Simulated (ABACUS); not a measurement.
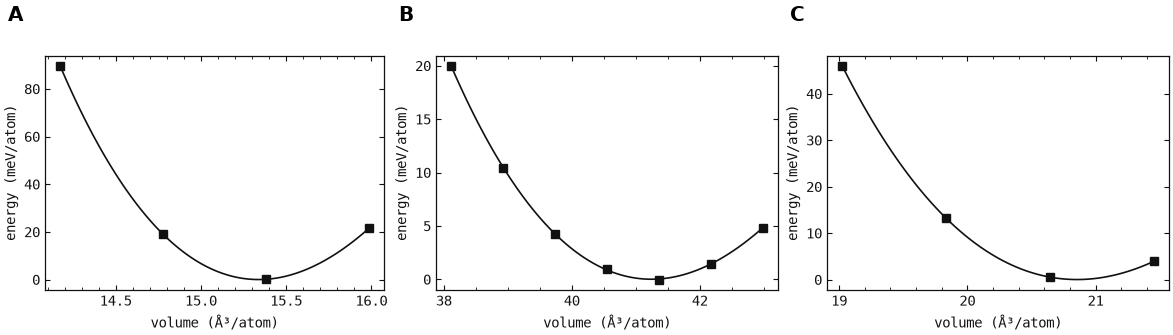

Each panel shows the energy against volume for one of these solids: GaP, F-43m (No. 216); I, Fmmm (No. 69); Pt, Fm-3m (No. 225).

How it was computed, with ABACUS 3.10.1: DFT in plane waves or numerical atomic orbitals with pseudopotentials, no spin polarisation; energies at scaled volumes of the given cell, shape and fractions fixed, counted from the fit's minimum, third-order Birch-Murnaghan fit. Level: TPSS.

Which panel belongs to which solid?

Answer. A is Pt (energy from 0.10 meV/atom to 89.43 meV/atom, V0 15.34 Å³/atom, B0 275 GPa); B is I (energy from −0.02 meV/atom to 19.94 meV/atom, V0 41.24 Å³/atom, B0 22.9 GPa); C is GaP (energy from 0.52 meV/atom to 45.88 meV/atom, V0 20.86 Å³/atom, B0 76.9 GPa).

For I, limits of the calculation: the atomic fractions, and in a volume scan the shape, are frozen while scaling, which makes layered, chain and framework solids too stiff.

For Pt, limits of the calculation: coarse k mesh; spin-orbit coupling left out, heavy elements.

Time and hardware: 16 of the runs behind this (TPSS equation of state) needed 11 s to 3.2 min of wall time each (median 19 s), on 4 MPI ranks of AMD EPYC 9R14 (Zen 4) or Intel Xeon Platinum 8488C (Sapphire Rapids). Launch command of the longest: `OMP_NUM_THREADS=1 mpirun -np 4 abacus > log`. The hosts were shared, so the times are rough.
